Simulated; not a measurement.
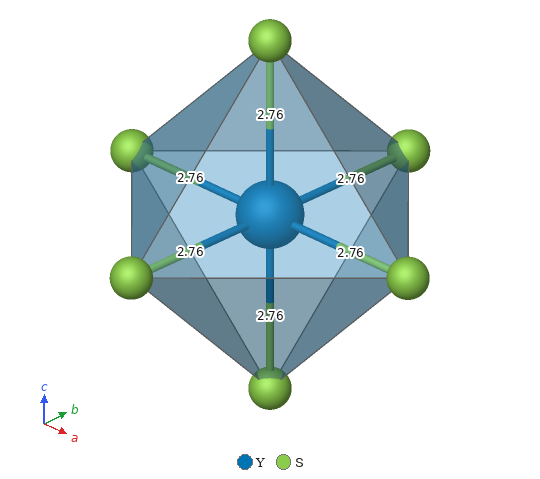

Coordination of Y in YS (Fm-3m); bond lengths in Å. Continuous shape measures are computed against ideal polyhedra (0 is ideal; above about 3 the distortion is strong). Origin: the geometry relaxed with the program, DFT PBE, scalar-relativistic, plane waves, PAW.

Name the coordination polyhedron and say how regular it is.

YS6: an essentially ideal octahedron (coordination number 6, S = 0.00; next best trigonal prism, S = 16.7).

Does the central atom sit at the centroid of its ligands?

Yes, to within 0.01 Å; the site symmetry is m-3m.

Time and hardware: the PBE cell relaxation behind this took 13 s of wall time on one thread of AMD EPYC 9R14 (Zen 4). Shared host; development build.
